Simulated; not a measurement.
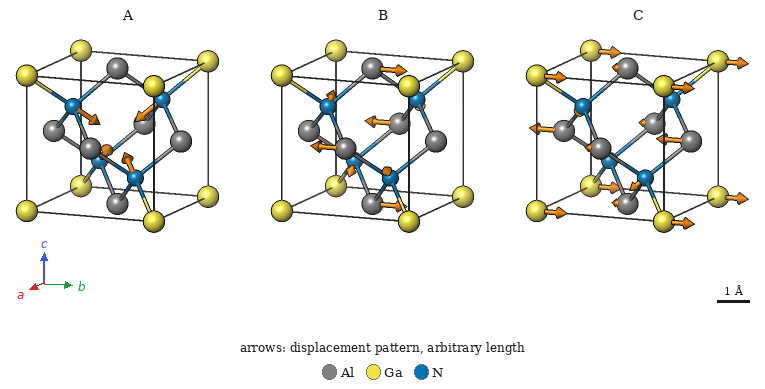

Modes of solid Al3GaN4 at 1.02 times its rest volume, space group P-43m (No. 215), at the zone centre (one member of each degenerate set). The orange arrows are the displacements of the atoms (eigenvector over the root of the mass), of arbitrary overall length and sign. A ball-and-stick model of the cell of the calculation, seen slightly off an axis.

All numbers below come from DFT LDA, scalar-relativistic, plane waves, PAW.

Frequencies are those without the non-analytic (LO–TO) term.

Q: Which are infrared-active and which Raman-active?

A: A is A₁, Raman-active by symmetry (685 cm⁻¹). B is T₁, silent by symmetry (neither infrared- nor Raman-active) (334 cm⁻¹). C is T₂, infrared- and Raman-active by symmetry (247 cm⁻¹).

The LDA phonon run behind this needed 1.7 min (wall time) on 2 threads of virtual AMD Turin (Zen 5), with a peak memory of 1.4 GiB. The host was shared, and the program was a development build.
